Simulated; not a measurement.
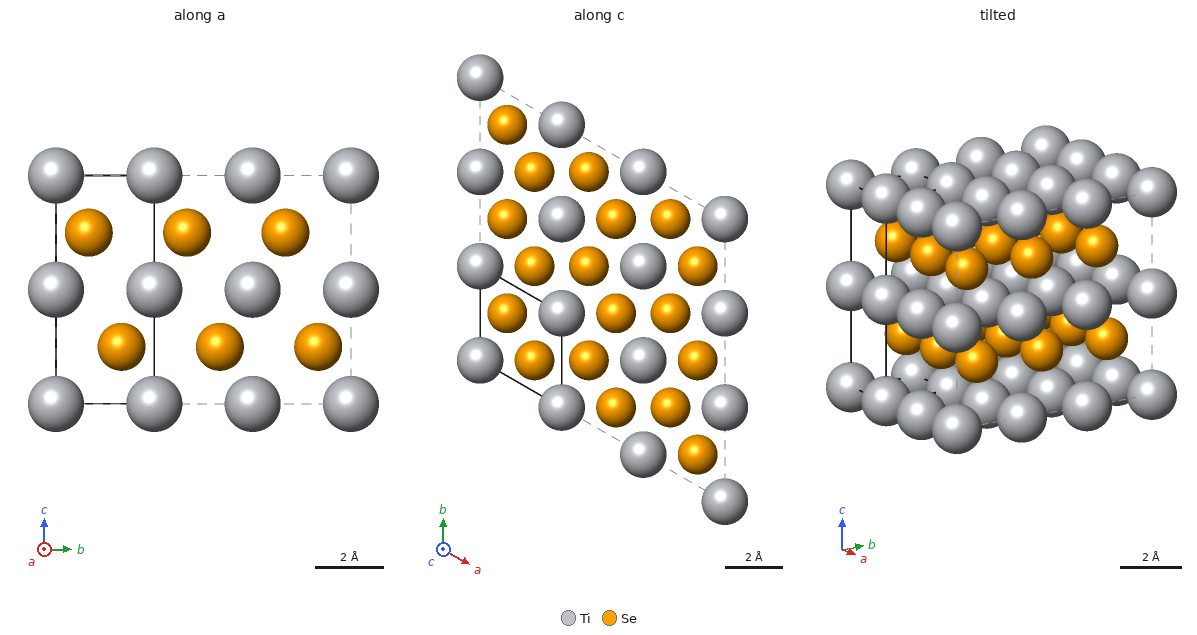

The crystal in a spheres-only representation, seen along the a axis, along the c axis and slightly off an axis. A 3×3×1 array of cells is drawn; the conventional unit cell has the solid edges.

Give a description of the structure.

It has the composition TiSe. The atoms follow space group P6_3/mmc (No. 194); the Bravais lattice is primitive hexagonal. Its structure type: nickel arsenide (NiAs) type. It has 4 atoms to the cell (2 Ti, 2 Se). Each Ti atom is coordinated by six Se in a distorted octahedral arrangement at about 2.6 Å. Se is surrounded by six Ti in a trigonal prismatic arrangement at about 2.6 Å. Not all metal-metal contacts are counted.

The initial geometry was a structure as deposited in the Crystallography Open Database. Earlier steps of the study, as a rule a relaxation of our own, may have changed the cell and positions, so they can lie some per cent off the listed ones. A calculation with the program used it as input.

Run time: a run of the PBEsol single point behind this (4 atoms in its input) took 63 s of wall time on one thread of Arm Neoverse V1, with a peak memory of 0.6 GiB. The host was shared, so the time is rough. The program was a development build.
